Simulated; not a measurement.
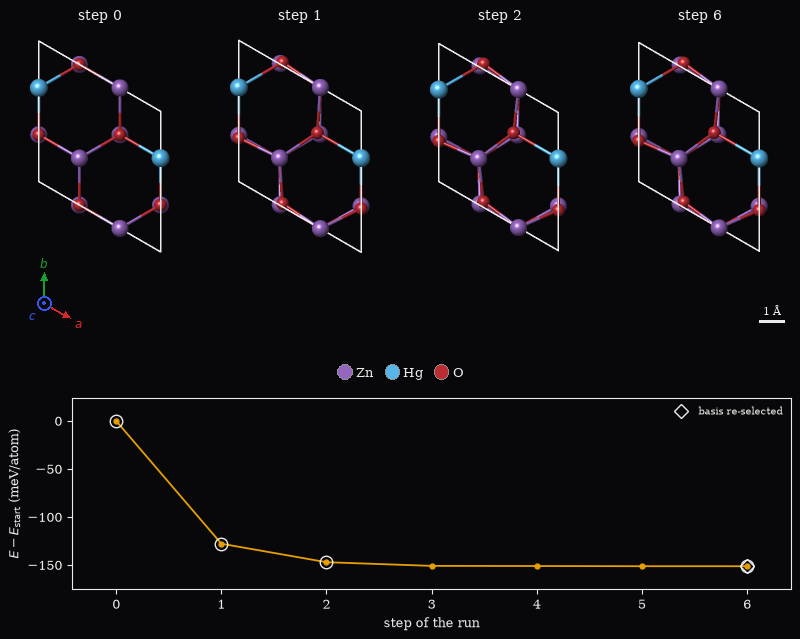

Frames of a relaxation of a crystal of Zn5HgO6 (set up in P31m), marked on the history of the run. The picture is a ball-and-stick view of the cell of the calculation, reduced to other axes, seen along the c axis. Lengths and directions refer to the drawn axes.

Case: 1 of 6 Zn sites taken by Hg, cell and atoms relaxed.

These are results of DFT r2SCAN, scalar-relativistic, plane waves, PAW, not measurements. Settings: plane-wave cutoff 500 eV; k-point mesh 8 × 6 × 6; occupations gaussian; smearing width 0.1 eV; no spin polarisation; cell and atoms relaxed; force threshold 0.015 eV/Å; at most 60 steps.

> What happens along the run?

The largest moves relative to the cell, 0.26 Å, are those of O atoms. Largest moves by element: O 0.26 Å, Zn 0.07 Å, Hg 0.04 Å. The volume changes by +0.2 %, with a = b 5.785 → 5.723 Å (−1.1 %), c 5.214 → 5.339 Å (+2.4 %). Among the contacts that change: Hg–O 1.999 → 2.245 Å, Hg–O 2.081 → 2.305 Å, O–Zn 2.081 → 1.970 Å, O–Zn 1.999 → 1.949 Å. Among the angles between lasting bonds that change: Hg–O–Zn 113.3° → 103.7°, Zn–O–Zn 105.3° → 114.0°, O–Zn–O 105.3° → 112.1°. The space group stays P31m (No. 157). After 5 accepted moves (6 points after the start) the energy has fallen by 151 meV per atom. Largest force component: 4.4 eV/Å at the start, 0.014 eV/Å at the end. Pressure: 4.94 GPa at the start and 0.00 GPa at the end. The SCF was repeated once at an unchanged geometry on a basis and grid sized afresh for the cell, which shifted the energy by less than 0.05 meV per atom at most. The run took 5.6 min on 2 threads of AMD EPYC 7R43 64-Core Processor (Zen 3), with other jobs on the host, peak memory 1 GiB. From step 0 to 1: O atoms move most (0.15 Å), volume +2.3 %, energy −128 meV per atom. From step 1 to 2: O atoms move most (0.11 Å), volume −4.4 %, energy −19.3 meV per atom. From step 2 to 6: an O atom moves most (0.04 Å), volume +2.5 %, energy −4.2 meV per atom.
